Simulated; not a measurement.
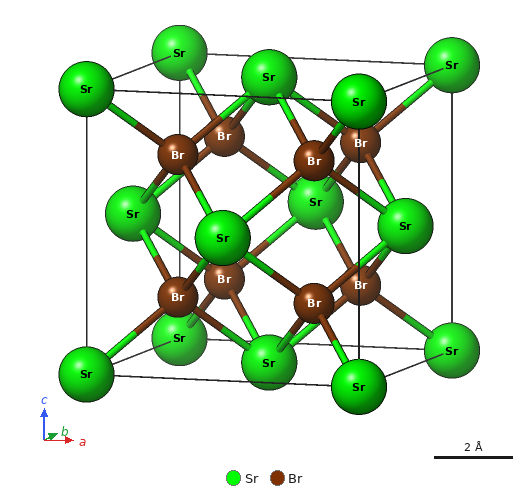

This ball-and-stick model is shown slightly off an axis. The conventional unit cell is drawn as a box.

The cell is given by a = 7.45 Å, b = 7.45 Å, c = 7.45 Å, α = 90.00°, β = 90.00°, γ = 90.00°.

Treated as bonds: Br–Sr up to 4.07 Å (cut-off distances).

**Read off the composition.**

SrBr2. The cell holds 4 Sr, 8 Br, counting shared atoms by their share.

**To which lattice type does it belong?**

Face-centred cubic.

**Space group?**

Fm-3m (No. 225), with Sr on 4a and Br on 8c.

**What are the neighbours of Br?**

Each Br has four Sr in a tetrahedral arrangement at about 3.2 Å.

The initial geometry was a structure as deposited in the Crystallography Open Database, with elements exchanged, so it need not be a known form of the compound. What is shown is the relaxed result from the program, DFT PBE, scalar-relativistic, plane waves, PAW.

A run of the PBE cell relaxation behind this (3 atoms in its input) needed 8.3 s of wall time on one thread of Arm Neoverse V1, with a peak memory of 0.33 GiB. The host was shared, and the program was a development build.
